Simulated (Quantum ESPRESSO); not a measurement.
# Run report: BaTiO₃, band-structure run (part 2 of 2)

BaTiO₃ (P4mm, 5 atoms in the cell); Kohn-Sham DFT of a periodic cell, RPBE, PseudoDojo 0.4.1 SR PBE standard, no spin polarisation (Quantum ESPRESSO 7.5); cutoff 1142.88 eV, 7×7×7 k-mesh, fermi-dirac of 0.05 eV. The structure derives from an entry of the Crystallography Open Database.

Geometry of the input (Å; fractional positions):
```
3.9998  0.0000  0.0000
0.0000  3.9998  0.0000
0.0000  0.0000  4.0180
Ba 0.0000  0.0000  0.0000
Ti 0.5000  0.5000  0.4900
O  0.0000  0.5000  0.5170
O  0.5000  0.0000  0.5170
O  0.5000  0.5000  0.0190
```

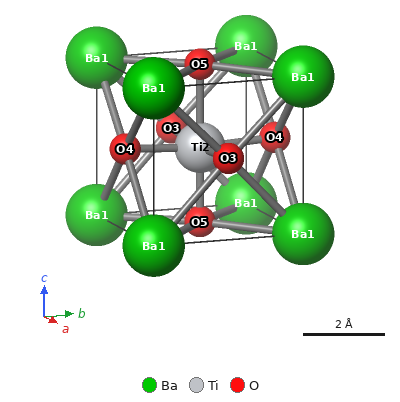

The structure (ball-and-stick view of the cell of the calculation, seen slightly off an axis; atoms are numbered from 1 in the order of the input).

Output, continued
```
          k = 0.0000 0.0000 0.1422 (  5622 PWs)   bands (ev):

   -46.1257 -22.3761 -22.3365 -22.3365 -14.3833  -6.3472  -5.6931  -5.6344
     0.4891   0.4891   0.5445   7.8501   8.1427   8.1427   9.0837   9.0837
     9.2170   9.7850  10.1360  10.1360  12.3865  12.8985  12.8985  14.5146
    15.1078  16.0480  16.1327  18.5024

          k = 0.0000 0.0000 0.2844 (  5630 PWs)   bands (ev):

   -46.1253 -22.3968 -22.3357 -22.3357 -14.3371  -6.4221  -5.6206  -5.5976
     0.5541   0.5541   0.7231   7.1235   7.9715   7.9715   8.7657   8.7657
     8.8903   9.0968   9.9586   9.9586  12.4467  13.5492  13.5492  14.5151
    15.9462  16.8588  17.0883  19.7871

          k = 0.0000 0.0000 0.4266 (  5618 PWs)   bands (ev):

   -46.1250 -22.4134 -22.3351 -22.3351 -14.2992  -6.5225  -5.6095  -5.4671
     0.6082   0.6082   0.8642   6.5679   7.7898   7.7898   8.6084   8.6084
     8.6585   8.6702   9.8326   9.8326  12.4966  14.0250  14.0250  14.5162
    16.4727  17.5429  18.0338  18.7849

          k = 0.0000 0.1429 0.0000 (  5614 PWs)   bands (ev):

   -46.1257 -22.3664 -22.3466 -22.3365 -14.3826  -6.3595  -5.6870  -5.6266
     0.4908   0.4925   0.5383   7.8713   8.1378   8.1454   9.0491   9.1077
     9.2455   9.7861  10.0570  10.1438  12.5846  12.7502  12.8234  14.5868
    15.0712  16.0673  16.1204  18.4985

          k = 0.0000 0.1429 0.1422 (  5628 PWs)   bands (ev):

   -46.1255 -22.3757 -22.3462 -22.3362 -14.3636  -6.3397  -5.6916  -5.6211
     0.4599   0.5200   0.6378   7.6844   7.9430   8.1080   8.6868   8.9119
     9.3704   9.5380   9.9471  10.0174  12.7472  12.9288  13.0441  14.7936
    15.3761  16.3695  16.4958  18.7194

          k = 0.0000 0.1429 0.2844 (  5623 PWs)   bands (ev):

   -46.1251 -22.3963 -22.3453 -22.3354 -14.3204  -6.3629  -5.6351  -5.5967
     0.4953   0.5877   0.7476   7.0615   7.7163   7.9729   8.2042   8.5944
     9.0544   9.3909   9.7364   9.8438  12.8021  13.5591  13.5756  14.8630
    16.1836  17.0848  17.4456  19.3110

          k = 0.0000 0.1429 0.4266 (  5636 PWs)   bands (ev):

   -46.1248 -22.4128 -22.3445 -22.3347 -14.2850  -6.4332  -5.5955  -5.5076
     0.5606   0.6440   0.7932   6.5377   7.5763   7.8039   7.8743   8.4445
     8.8433   9.4127   9.5905   9.6117  12.8417  14.0209  14.0278  14.8732
    16.7195  17.7378  18.3941  19.6932

          k = 0.0000 0.2857 0.0000 (  5638 PWs)   bands (ev):

   -46.1252 -22.3683 -22.3654 -22.3357 -14.3346  -6.4520  -5.6645  -5.5182
     0.5594   0.5599   0.7087   7.1687   7.9675   7.9782   8.6901   8.8327
     8.9245   9.1563   9.7833   9.8767  12.6400  13.4598  13.4713  14.5874
    15.8862  16.9020  17.0739  19.6275

          k = 0.0000 0.2857 0.1422 (  5625 PWs)   bands (ev):

   -46.1251 -22.3748 -22.3677 -22.3353 -14.3186  -6.3865  -5.6643  -5.5399
     0.4979   0.5917   0.7388   7.0981   7.7251   7.9623   8.1860   8.6475
     9.0619   9.3594   9.6310   9.8282  12.9453  13.4731  13.5508  14.8962
    16.1302  17.1062  17.4458  19.2938

          k = 0.0000 0.2857 0.2844 (  5624 PWs)   bands (ev):

   -46.1247 -22.3951 -22.3666 -22.3346 -14.2824  -6.2662  -5.6668  -5.5509
     0.4503   0.6656   0.7147   6.8648   7.2142   7.5922   7.9315   8.2894
     9.0172   9.3509   9.5030  10.0109  13.4600  13.6016  13.8405  15.1676
    16.8422  17.6093  18.4104  19.1529

          k = 0.0000 0.2857 0.4266 (  5627 PWs)   bands (ev):

   -46.1244 -22.4114 -22.3657 -22.3340 -14.2529  -6.2207  -5.6148  -5.5541
     0.4752   0.6322   0.7274   6.4733   6.9378   7.2860   7.8372   8.1000
     9.1623   9.1775   9.4790  10.0579  13.5057  14.0352  14.1698  15.2357
    17.3966  18.1712  18.9760  19.4771

          k = 0.0000 0.4286 0.0000 (  5622 PWs)   bands (ev):

   -46.1249 -22.3855 -22.3649 -22.3350 -14.2952  -6.5587  -5.6519  -5.3794
     0.6152   0.6175   0.8428   6.6296   7.7720   7.8035   8.4422   8.6689
     8.7150   8.8398   9.6037   9.7018  12.6858  13.9617  13.9899  14.5796
    16.3518  17.5902  18.0443  18.7986

          k = 0.0000 0.4286 0.1422 (  5636 PWs)   bands (ev):

   -46.1247 -22.3849 -22.3739 -22.3347 -14.2819  -6.4675  -5.6411  -5.4204
     0.5702   0.6516   0.7727   6.5942   7.6406   7.7743   7.7849   8.5498
     8.8549   9.3742   9.4215   9.5729  12.9842  13.9673  14.0228  14.9065
    16.6029  17.7699  18.4143  19.6545

          k = 0.0000 0.4286 0.2844 (  5634 PWs)   bands (ev):

   -46.1244 -22.3942 -22.3836 -22.3339 -14.2514  -6.2457  -5.6351  -5.5054
     0.4864   0.6167   0.7309   6.5100   7.0013   7.1896   7.7794   8.1983
     9.0902   9.1820   9.4469  10.0644  13.5878  13.9798  14.1811  15.2468
    17.3290  18.1821  18.9908  19.4639

          k = 0.0000 0.4286 0.4266 (  5636 PWs)   bands (ev):

   -46.1240 -22.4103 -22.3825 -22.3333 -14.2266  -6.0377  -5.6599  -5.5681
     0.4375   0.4918   0.7974   6.3348   6.5963   6.7916   7.7831   7.9323
     8.8718   9.4879   9.6095  10.2979  13.9857  14.0422  14.3955  15.3435
    17.9474  18.4501  18.6839  20.2396

          k = 0.1429 0.1429 0.0000 (  5623 PWs)   bands (ev):

   -46.1255 -22.3661 -22.3464 -22.3459 -14.3629  -6.3520  -5.6665  -5.6321
     0.4559   0.5219   0.6379   7.6852   7.9689   8.1062   8.7158   8.9256
     9.3574   9.3720  10.0419  10.0450  12.7725  12.8942  12.9888  14.8586
    15.3453  16.4169  16.4513  18.7177

          k = 0.1429 0.1429 0.1422 (  5637 PWs)   bands (ev):

   -46.1253 -22.3753 -22.3460 -22.3456 -14.3450  -6.3165  -5.6796  -5.6214
     0.4537   0.4602   0.7531   7.4987   7.9108   7.9349   8.6136   8.6281
     9.1383   9.5259   9.9112   9.9438  12.9689  13.0853  13.0915  15.3412
    15.3833  16.7035  16.7505  18.6744

          k = 0.1429 0.1429 0.2844 (  5644 PWs)   bands (ev):

   -46.1249 -22.3958 -22.3450 -22.3447 -14.3044  -6.2991  -5.6375  -5.5970
     0.4476   0.4880   0.8374   6.9918   7.5713   7.8331   8.2099   8.3214
     8.9347   9.5186   9.7296   9.7539  13.0567  13.5909  13.6217  15.3318
    16.2938  17.3264  17.6357  18.9887

          k = 0.1429 0.1429 0.4266 (  5637 PWs)   bands (ev):

   -46.1246 -22.4122 -22.3443 -22.3441 -14.2713  -6.3432  -5.5772  -5.5356
     0.4414   0.6244   0.7821   6.5166   7.4138   7.7419   7.8126   8.1876
     9.0497   9.4132   9.5281   9.5691  13.1034  14.0296  14.0591  15.3199
    16.8627  17.9473  18.4492  19.4048

          k = 0.1429 0.2857 0.0000 (  5627 PWs)   bands (ev):

   -46.1251 -22.3678 -22.3651 -22.3452 -14.3179  -6.3954  -5.6444  -5.5486
     0.4917   0.5911   0.7410   7.0941   7.7511   7.9825   8.2262   8.6198
     8.9329   9.3003   9.7426   9.8813  12.8684  13.4793  13.5458  14.9206
    16.1371  17.1287  17.4221  19.1580

          k = 0.1429 0.2857 0.1422 (  5648 PWs)   bands (ev):

   -46.1249 -22.3744 -22.3672 -22.3448 -14.3027  -6.3252  -5.6423  -5.5620
     0.4529   0.4807   0.8349   7.0144   7.6086   7.8379   8.2313   8.3163
     8.8175   9.5125   9.6870   9.8020  13.1180  13.5559  13.5936  15.3621
    16.2454  17.3558  17.6214  18.9834

          k = 0.1429 0.2857 0.2844 (  5638 PWs)   bands (ev):

   -46.1245 -22.3947 -22.3661 -22.3440 -14.2681  -6.1897  -5.6468  -5.5536
     0.3800   0.4146   0.8421   6.8052   7.2231   7.5337   7.9444   8.2053
     8.5777   9.4958   9.7023   9.9517  13.5884  13.6894  13.8854  15.7622
    16.8314  17.8248  18.3474  18.9361

          k = 0.1429 0.2857 0.4266 (  5638 PWs)   bands (ev):

   -46.1242 -22.4109 -22.3653 -22.3433 -14.2399  -6.1290  -5.6012  -5.5408
     0.3270   0.4671   0.7307   6.4705   6.9927   7.3143   7.7893   8.0819
     8.6479   9.4607   9.6205  10.0354  13.6602  14.0857  14.2115  15.8161
    17.3960  18.3572  18.8441  19.0907

          k = 0.1429 0.4286 0.0000 (  5639 PWs)   bands (ev):

   -46.1247 -22.3849 -22.3645 -22.3445 -14.2812  -6.4727  -5.6328  -5.4211
     0.5609   0.6536   0.7728   6.5909   7.6554   7.8115   7.8234   8.4669
     8.8209   9.1959   9.5538   9.6842  12.9104  13.9837  14.0112  14.9122
    16.6232  17.7823  18.4011  19.0955

          k = 0.1429 0.4286 0.1422 (  5636 PWs)   bands (ev):

   -46.1246 -22.3843 -22.3736 -22.3441 -14.2681  -6.3809  -5.6191  -5.4482
     0.4484   0.6145   0.7770   6.5628   7.4930   7.7359   7.7730   8.1868
     8.8936   9.4258   9.5046   9.5815  13.1646  14.0174  14.0474  15.3434
    16.7626  17.9812  18.4576  19.4119

          k = 0.1429 0.4286 0.2844 (  5641 PWs)   bands (ev):

   -46.1242 -22.3938 -22.3831 -22.3433 -14.2385  -6.1572  -5.6066  -5.5036
     0.3403   0.4487   0.7329   6.4988   7.0736   7.2289   7.7664   8.1183
     8.5820   9.4515   9.6227  10.0370  13.6977  14.0643  14.2201  15.8295
    17.3333  18.3654  18.8649  19.0442

          k = 0.1429 0.4286 0.4266 (  5644 PWs)   bands (ev):

   -46.1239 -22.4098 -22.3821 -22.3427 -14.2144  -5.9444  -5.6304  -5.5423
     0.3118   0.3361   0.6317   6.3371   6.7466   6.9170   7.8111   7.9881
     8.4056   9.6247   9.7329  10.3017  14.0908  14.1214  14.4376  15.9332
    17.9249  18.3244  18.8604  19.5511

          k = 0.2857 0.2857 0.0000 (  5618 PWs)   bands (ev):

   -46.1246 -22.3672 -22.3662 -22.3641 -14.2801  -6.2999  -5.6110  -5.5658
     0.4402   0.6548   0.7209   6.8633   7.3142   7.5543   7.9586   8.3153
     8.8033   9.4470   9.4546  10.0748  13.4082  13.5737  13.8425  15.1731
    16.8464  17.6379  18.3965  19.1422

          k = 0.2857 0.2857 0.1422 (  5634 PWs)   bands (ev):

   -46.1245 -22.3735 -22.3663 -22.3658 -14.2665  -6.2172  -5.5900  -5.5780
     0.3716   0.4151   0.8402   6.8057   7.3067   7.5043   7.9616   8.2193
     8.4824   9.5000   9.6290  10.0260  13.5780  13.6807  13.8834  15.7404
    16.8368  17.8422  18.3416  18.9308

          k = 0.2857 0.2857 0.2844 (  5644 PWs)   bands (ev):

   -46.1241 -22.3936 -22.3653 -22.3649 -14.2356  -6.0355  -5.5967  -5.5416
     0.2183   0.2304   0.7500   6.7182   7.2323   7.2932   7.7497   8.1006
     8.1065   9.7866   9.8089  10.0079  13.9338  13.9746  14.0069  16.7890
    16.8046  18.3258  18.3456  18.6772

          k = 0.2857 0.2857 0.4266 (  5658 PWs)   bands (ev):

   -46.1238 -22.4097 -22.3645 -22.3641 -14.2105  -5.9126  -5.5836  -5.5015
     0.0960   0.2272   0.5334   6.4498   7.0616   7.2867   7.4650   8.0662
     8.2131   9.7780   9.9487  10.0784  14.0319  14.2841  14.3093  16.7628
    17.4466  18.5029  18.5521  18.7053

          k = 0.2857 0.4286 0.0000 (  5628 PWs)   bands (ev):

   -46.1243 -22.3835 -22.3658 -22.3635 -14.2492  -6.2699  -5.5992  -5.5092
     0.4696   0.6088   0.7342   6.5031   7.0620   7.1904   7.8403   8.1652
     8.9437   9.2136   9.4372  10.1350  13.5035  13.9997  14.1793  15.2087
    17.3693  18.2074  18.9983  19.4294

          k = 0.2857 0.4286 0.1422 (  5637 PWs)   bands (ev):

   -46.1241 -22.3830 -22.3727 -22.3651 -14.2370  -6.1768  -5.5772  -5.5078
     0.3287   0.4482   0.7309   6.4946   7.1135   7.2360   7.8030   8.0972
     8.5564   9.4206   9.5502  10.1139  13.6692  14.0823  14.2155  15.7728
    17.3723  18.3778  18.8936  19.0258

          k = 0.2857 0.4286 0.2844 (  5660 PWs)   bands (ev):

   -46.1238 -22.3928 -22.3819 -22.3643 -14.2092  -5.9510  -5.5422  -5.5002
     0.1039   0.2109   0.5351   6.4702   7.1206   7.2672   7.4401   8.0653
     8.1760   9.7085   9.9587  10.1222  14.0426  14.2831  14.3166  16.7401
    17.4435  18.4474  18.5511  18.7365

          k = 0.2857 0.4286 0.4266 (  5658 PWs)   bands (ev):

   -46.1235 -22.4088 -22.3810 -22.3636 -14.1866  -5.7300  -5.5579  -5.4829
     0.0205   0.0567   0.2712   6.3190   6.7712   7.2702   7.4967   8.0555
     8.1020   9.9730  10.0580  10.3202  14.3524  14.3715  14.5331  16.9767
    17.7782  18.0563  18.3934  18.5689

          k = 0.4286 0.4286 0.0000 (  5640 PWs)   bands (ev):

   -46.1240 -22.3825 -22.3824 -22.3631 -14.2232  -6.0962  -5.5919  -5.5652
     0.4254   0.4729   0.7972   6.3322   6.6621   6.7842   7.8648   7.9111
     8.8222   9.4225   9.5310  10.3776  13.9873  14.0211  14.4064  15.2557
    17.9686  18.4510  18.7235  20.2521

          k = 0.4286 0.4286 0.1422 (  5644 PWs)   bands (ev):

   -46.1238 -22.3821 -22.3819 -22.3720 -14.2116  -6.0021  -5.5627  -5.5422
     0.3054   0.3194   0.6314   6.3368   6.7862   6.9331   7.8901   7.9698
     8.3431   9.5571   9.6540  10.3831  14.1011  14.1250  14.4454  15.8333
    17.9629  18.3344  18.8933  19.5264

          k = 0.4286 0.4286 0.2844 (  5650 PWs)   bands (ev):

   -46.1234 -22.3920 -22.3810 -22.3810 -14.1854  -5.7784  -5.4947  -5.4931
     0.0228   0.0451   0.2714   6.3223   6.7916   7.2702   7.5182   8.0505
     8.0792   9.9308   9.9889  10.4000  14.3684  14.3754  14.5355  16.8752
    17.9152  18.1181  18.3754  18.4326

          k = 0.4286 0.4286 0.4266 (  5668 PWs)   bands (ev):

   -46.1231 -22.4080 -22.3803 -22.3802 -14.1641  -5.5705  -5.4715  -5.4373
    -0.1561  -0.1464  -0.0391   6.1934   6.7716   6.7965   7.9105   8.0776
     8.0977  10.2861  10.3156  10.4113  14.6002  14.6092  14.6189  17.2919
    17.5238  17.6622  18.0495  18.2583

     the Fermi energy is    11.4416 ev

!    total energy              =    -274.92050161 Ry
     estimated scf accuracy    <          6.5E-10 Ry
     smearing contrib. (-TS)   =      -0.00000000 Ry
     internal energy E=F+TS    =    -274.92050161 Ry

     The total energy is F=E-TS. E is the sum of the following terms:
     one-electron contribution =     -71.57261317 Ry
     hartree contribution      =      59.98672752 Ry
     xc contribution           =     -56.33465551 Ry
     ewald contribution        =    -206.99996045 Ry

     convergence has been achieved in  12 iterations

     Forces acting on atoms (cartesian axes, Ry/au):

     atom    1 type  1   force =     0.00000000    0.00000000    0.00243510
     atom    2 type  2   force =     0.00000000    0.00000000   -0.00642785
     atom    3 type  3   force =     0.00000000    0.00000000   -0.00448551
     atom    4 type  3   force =     0.00000000    0.00000000   -0.00448551
     atom    5 type  3   force =     0.00000000    0.00000000    0.01296376

     Total force =     0.015986     Total SCF correction =     0.000005

     Computing stress (Cartesian axis) and pressure

          total   stress  (Ry/bohr**3)                   (kbar)     P=       64.96
   0.00042252   0.00000000   0.00000000           62.15        0.00        0.00
   0.00000000   0.00042252   0.00000000            0.00       62.15        0.00
   0.00000000   0.00000000   0.00047975            0.00        0.00       70.57

=------------------------------------------------------------------------------=
   JOB DONE.
=------------------------------------------------------------------------------=
```

Results in brief

```tsv
quantity	value
outcome	converged
space group (tolerance 0.01 Å)	P4mm (99)
electrons treated	40
free energy	−3740.4840 eV
Fermi energy	11.442 eV
gap on the k-point mesh	1.95 eV
gap on the band path	1.86 eV
pressure	6.50 GPa
largest force (length of the vector)	0.333 eV/Å
hardware	1 thread of Arm Neoverse V1, 24 GiB of memory available, shared host
wall time	3.2 min
peak memory	0.19 GiB
```

Notes

Also noted for this run: potentials made for another functional. Points of doubt noted for this run: potentials made for another functional. The cell is under a pressure of 6.5 GPa at this level, so it is not at its volume of zero pressure.
